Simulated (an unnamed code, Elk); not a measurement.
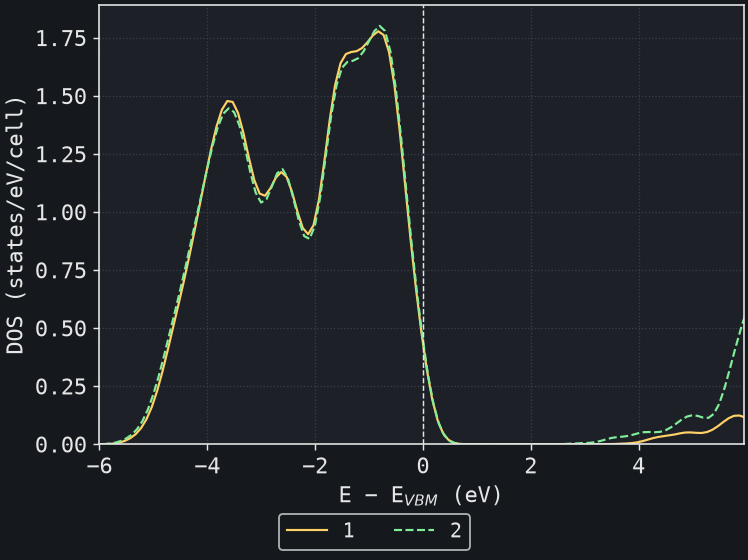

Total densities of states of MgO, space group P-6m2 (No. 187), 2 atoms in the cell (a = 2.938 Å, c = 2.680 Å (hexagonal axes)), by two methods on the same cell. The DOS curves are built from the levels of the k mesh with Gaussians 0.55 eV wide, which also blur the band edges; ripples of that width can come from the mesh. Each is counted from its own valence-band top.

Q: Which curve is which? The methods: LDA (Elk), r2SCAN (unnamed-code LAPW).

A: 1 is r2SCAN (unnamed-code LAPW); 2 is LDA (Elk). r2SCAN (unnamed-code LAPW) gives a gap of 3.78 eV and LDA (Elk) gives a gap of 2.95 eV.

Settings. r2SCAN (unnamed-code LAPW): all-electron LAPW, no spin polarisation, no spin-orbit coupling, 10×10×10 k mesh, Fermi-Dirac smearing of 0.05 eV (unnamed code). LDA (Elk): all-electron APW+lo, no spin polarisation, no spin-orbit coupling, 10×10×10 k mesh, Fermi-Dirac smearing of 0.05 eV (Elk 11.2.3 (patched build)).

Gaps are the smallest over all k points computed. The two runs differ in program as well. LDA, GGA and most meta-GGA functionals understate gaps. The usual form of MgO is rocksalt. The cell is at −5 GPa in r2SCAN.

Wall-clock times with 2 atoms in the input: r2SCAN band structure in the unnamed code, 8.8 s on one thread of Intel Xeon 6975P-C (Granite Rapids). Each time covers all that its run computed. The hosts were shared, so the times are rough. The unnamed code was a development build.
